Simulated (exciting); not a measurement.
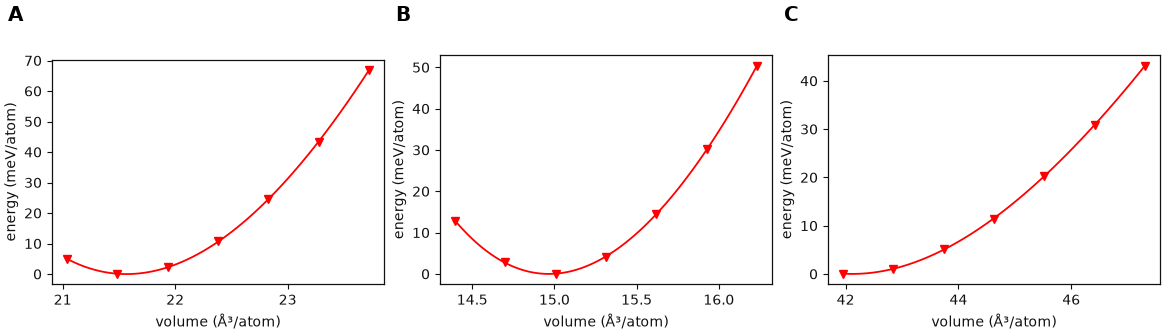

Each panel shows the energy against volume for one of these solids: Hf, P6_3/mmc (No. 194); I, I4/mmm (No. 139); TiPd, P4/mmm (No. 123).

Method: all-electron LAPW DFT, no spin polarisation; energies at scaled volumes of the given cell, shape and fractions fixed, counted from the fit's minimum, third-order Birch-Murnaghan fit (exciting sodium). Level: PBEsol.

Question: Match the panels to the solids.

Answer: A is Hf (energy from −0.03 meV/atom to 66.90 meV/atom, V0 21.57 Å³/atom, B0 118 GPa); B is TiPd (energy from 0.04 meV/atom to 50.32 meV/atom, V0 14.97 Å³/atom, B0 176 GPa); C is I (energy from 0.08 meV/atom to 43.14 meV/atom, V0 42.12 Å³/atom, B0 28.2 GPa).

For Hf, limits of the calculation: the atomic fractions, and in a volume scan the shape, are frozen while scaling, which makes layered, chain and framework solids too stiff.

For I, limits of the calculation: the atomic fractions, and in a volume scan the shape, are frozen while scaling, which makes layered, chain and framework solids too stiff.

For TiPd, limits of the calculation: the atomic fractions, and in a volume scan the shape, are frozen while scaling, which makes layered, chain and framework solids too stiff.

Timing: 21 of the runs behind this (PBEsol equation of state) took 2.1 to 4.1 min of wall time each (median 3.1 min), on one thread of Arm Neoverse V1 or Intel Xeon at 2.5 GHz (Skylake/Cascade Lake). Launch command: `OMP_NUM_THREADS=1 exciting_smp`. The hosts were shared with other jobs.
